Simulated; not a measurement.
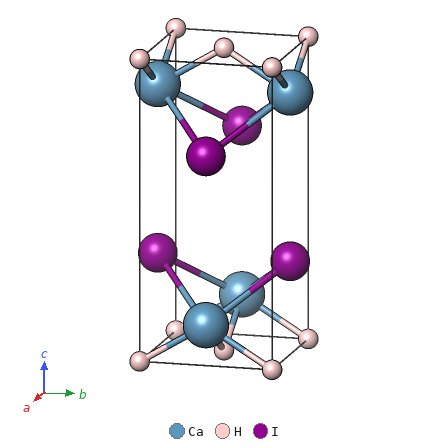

System: CaHI, space group P4/nmm (No. 129). The picture shows the conventional cell.

Starting cell:
```
CELL_PARAMETERS angstrom
4.01830 0.00000 0.00000
0.00000 4.01830 0.00000
0.00000 0.00000 9.10467
ATOMIC_POSITIONS crystal
Ca 0.00000 0.50000 0.13377
Ca 0.50000 0.00000 0.86623
H 0.00000 0.00000 0.00000
H 0.50000 0.50000 0.00000
I 0.00000 0.50000 0.69185
I 0.50000 0.00000 0.30815
```

One of the inputs:
```
crystal:
  lattice:
    - [4.0419975427, 0.0, 0.0]
    - [0.0, 4.0419975427, 0.0]
    - [0.0, 0.0, 9.018340735]
  atoms:
    - { symbol: Ca, position: [0.0, 0.5, 0.1330758084] }
    - { symbol: Ca, position: [0.5, 0.0, 0.8669241916] }
    - { symbol: H, position: [0.0, 0.0, 0.0] }
    - { symbol: H, position: [0.5, 0.5, 0.0] }
    - { symbol: I, position: [0.0, 0.5, 0.6921326528] }
    - { symbol: I, position: [0.5, 0.0, 0.3078673472] }
basis:
  ecutwfc: 500
kpoints:
  mp_grid: { grid: [6, 6, 4] }
hamiltonian:
  xc: r2scan
scf:
  occupations: { method: gaussian, width: 0.02 }
output:
  forces: true
  stress: true
  eigenvalues: true
  write_density: true
  write_potential: true
  elf: true
  volumetric_format: npy
relax:
  adjacent_minimum: "off"
  f_tol: 0.005
  max_steps: 80
  cell: { stress_tol: 0.05 }
```

Command:
```bash
dft run input.yaml --threads 1 --pin off --max-ram 2560MiB --backend cpu --events-out ev --progress --plain --runs-dir out
```

Method: third-order Birch-Murnaghan fit to density functional energies at scaled volumes of the given relaxed cell, shape and atoms relaxed at each volume; energies count from the fitted minimum; plane waves with PAW datasets, Γ-centred k mesh. Level: r2SCAN, no spin polarisation.

- wave cutoff: 500 eV
- k mesh: 6×6×4
- occupations: Gaussian
- smearing width: 0.02 eV

What does the calculation give for the energy above the minimum against volume? The volume takes the values 23.032, 23.767, 24.502, 25.237, 25.972 Å³/atom.

A third-order Birch–Murnaghan fit gives V0 = 24.51 Å³/atom, B0 = 12.3 GPa. The energy above the minimum is 4.8 meV/atom at volume 23.032 Å³/atom and 2.4 meV/atom at 25.972 Å³/atom; the lowest computed point is at volume 24.502 Å³/atom (0.0 meV/atom), and no other minimum shows among the points.

```csv
volume (Å³/atom),energy above the minimum (meV/atom)
23.032,4.8
23.767,1.0
24.502,0.0
25.237,0.7
25.972,2.4
```

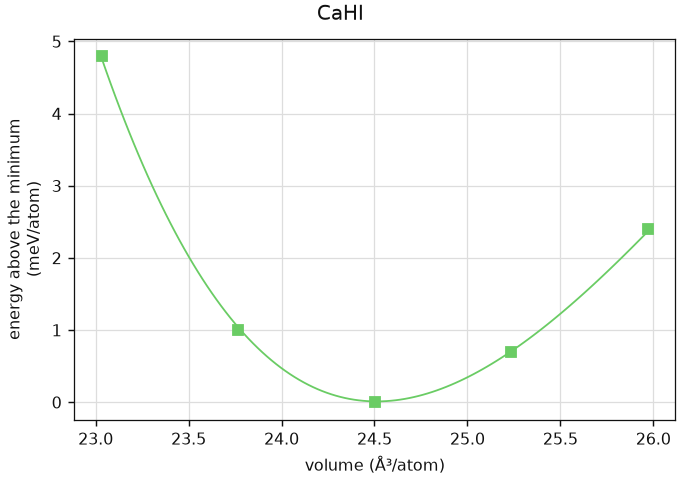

Note: pressure derivative unusual.

Wall-clock times with 6 atoms in the input, where recorded: r2SCAN fixed-volume relaxation (4 runs), 96 s to 2 min each; r2SCAN cell relaxation, 2.6 min. They ran on one thread of Intel Xeon Platinum 8259CL (Skylake/Cascade Lake). The times give a sense of scale, and aren't a controlled comparison. The hosts were shared, and the program was a development build.
